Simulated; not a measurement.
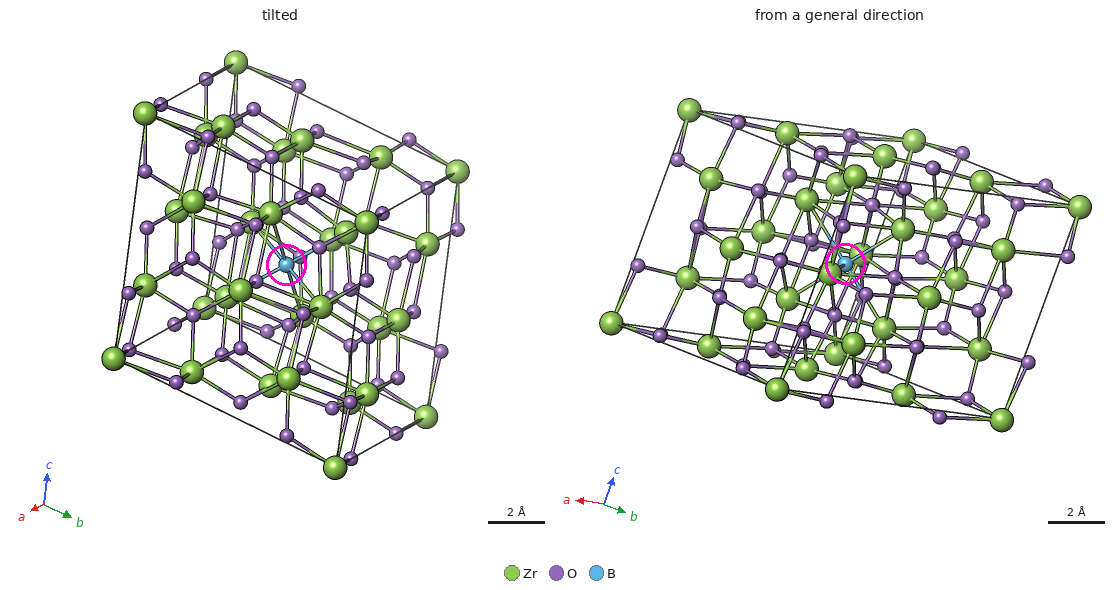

An orthographic ball-and-stick view of the structure, slightly off an axis and from a general direction. One supercell is framed, with atoms on its boundary repeated. The host is ZrO2, in a cell of 48 sites, and the cell is neutral. A ring marks the defect's site.

What kind of defect was put in?

Answer. An interstitial boron atom. It is bonded to six Zr in a distorted octahedral arrangement at about 2.5 to 2.7 Å. Not all metal-metal contacts are counted.

The numbers come from an electronic-structure code, DFT PBE, scalar-relativistic, plane waves, PAW, using plane-wave cutoff 420 eV, a 2×2×2 mesh of k-points, Gaussian smearing of 0.01 eV, collinear spins.

Is there a net spin in the supercell?

Answer. Yes, 1.0 μB in the cell.

The atoms were relaxed in the host's cell with DFT PBE, scalar-relativistic, plane waves, PAW.

Time and hardware: the PBE relaxation behind this (49 atoms in its input) took 8 min of wall time on 4 threads of Arm Neoverse V1, with a peak memory of 2.9 GiB. The machine was shared with other jobs. The program was a development build.
